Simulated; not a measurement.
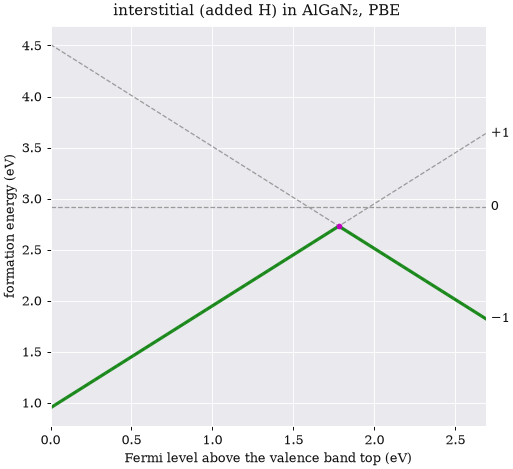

The plot gives the computed formation energy of each charge state against the Fermi level for interstitial (added H) in AlGaN₂. The thick line follows the lowest charge state; the axis spans the host's computed gap.

Starting cell:
```
CELL_PARAMETERS angstrom
3.17220 0.00000 0.00000
-1.58610 2.74720 0.00000
0.00000 0.00000 5.14280
ATOMIC_POSITIONS crystal
Al 0.00000 0.00000 0.99930
Ga 0.66667 0.33333 0.49730
N 0.66667 0.33333 0.11170
N 0.00000 0.00000 0.62820
```

Method: charge states of a point defect in a periodic supercell, each relaxed, energies over the elements' standard states with the Fermi level at the host's valence band top, point-charge and potential alignment terms added, no band filling term, levels over that top; plane waves with PAW datasets; energies extrapolated to zero smearing. Level: PBE, allowed.

host atoms in supercell 36; wave cutoff 420 eV; k mesh 2×2×2; occupations Gaussian; smearing width 0.01 eV; k shift (0, 0, 0) (mesh steps); start displacement 0 Å; defect kind interstitial; added element H; defect place (0.3125, 0.625, 0.2917) (fraction of the host cell vector); host gap 2.687 eV; static dielectric xx yy zz (9.31, 9.31, 10.51).

**Where do the charge transition levels lie?**

The stable charge changes at 1.78 eV (+1/−1) above the valence band top.

**Which charge is stable in p-type, intrinsic and n-type conditions?**

Of the charges run, the lowest is +1 at the valence band top, +1 at mid-gap and −1 at the conduction band bottom, 2.69 eV higher.

Keep in mind: charged cell in a neutralising background; coarse k mesh; potential alignment in doubt; small supercell; symmetry that the supercell leaves at the site kept.

Wall times: PBE single point (36 atoms), 3.7 s; PBE relaxation (3 runs, 37 atoms), 28 to 72 s each. They ran on 4 threads of Intel Xeon 6975P-C (Granite Rapids). Launch command: `dft run input.yaml --threads 4 --pin off --max-ram 8192MiB --backend cpu --events-out ev --progress --plain --runs-dir out`. Each time covers all that its run computed. The machines were shared, so the times are rough. The program was a development build.
